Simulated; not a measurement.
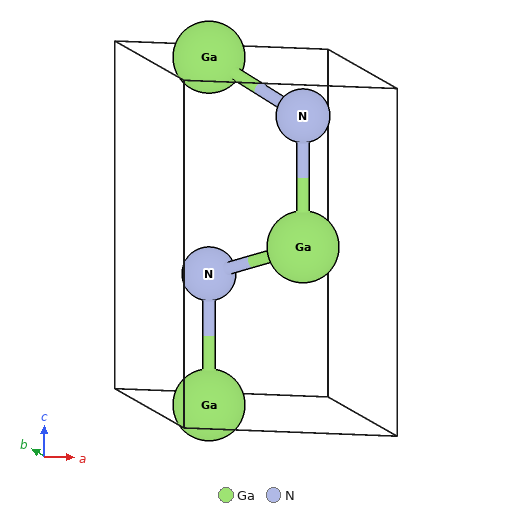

System: GaN, space group P6_3mc (No. 186). The picture shows the cell.

Structure:
```
CELL_PARAMETERS angstrom
3.18310 0.00000 0.00000
-1.59155 2.75664 0.00000
0.00000 0.00000 5.18360
ATOMIC_POSITIONS crystal
Ga 0.33333 0.66667 0.99911
Ga 0.66667 0.33333 0.49911
N 0.33333 0.66667 0.37589
N 0.66667 0.33333 0.87589
```

Method: one atom of a crystal moved over a plane, all else fixed, by plane-wave density functional theory with PAW datasets, free energies less that of the undisturbed cell. Level: r2SCAN, no spin polarisation.

wave cutoff 500 eV; k mesh 12×12×6; occupations Gaussian; smearing width 0.05 eV; k shift (0, 0, 0) (mesh steps); start relaxed; moved atom 3; direction 1 (0, 1, 0) (Cartesian unit vector); direction 2 (0, 0, 1) (Cartesian unit vector).

What does the calculation give for the map of the energy change over displacement d2 and displacement d1? The grid: displacement d2 −0.2, −0.1, 0, 0.1, 0.2 Å; displacement d1 −0.2, −0.1, 0, 0.1, 0.2 Å.

At the origin the energy is lower than all eight neighbouring grid points, so a minimum lies at or close to the given structure. The energy change is least, 0.0000 eV/cell, at displacement d2 of 0 Å and displacement d1 of 0 Å, and largest, 0.8004 eV/cell, at displacement d2 of 0.2 Å and displacement d1 of 0.2 Å.

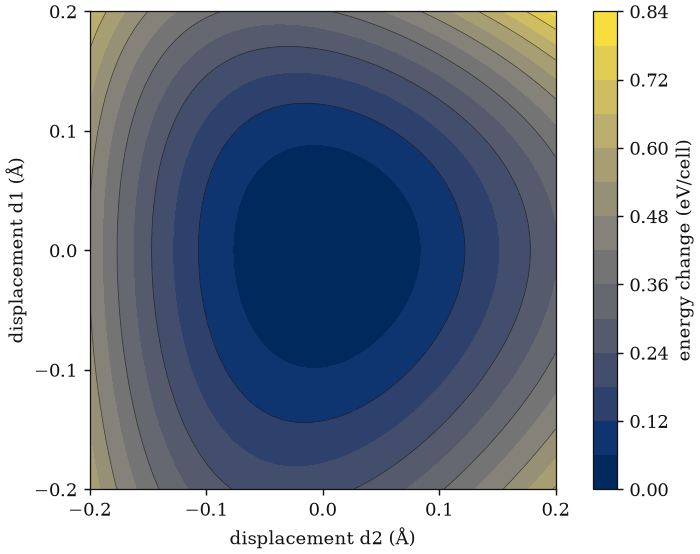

Run times: 25 of the runs behind this (r2SCAN single point; inputs of 4 atoms) took 9.7 to 38 s of wall time each (median 21 s), on 2 threads of Intel Xeon at 2.5 GHz (Skylake/Cascade Lake) or virtual AMD Turin (Zen 5). Launch command: `dft run input.yaml --threads 2 --pin off --max-ram 5120MiB --backend cpu --events-out ev --progress --plain --runs-dir out`. The hosts were shared, and the program was a development build.
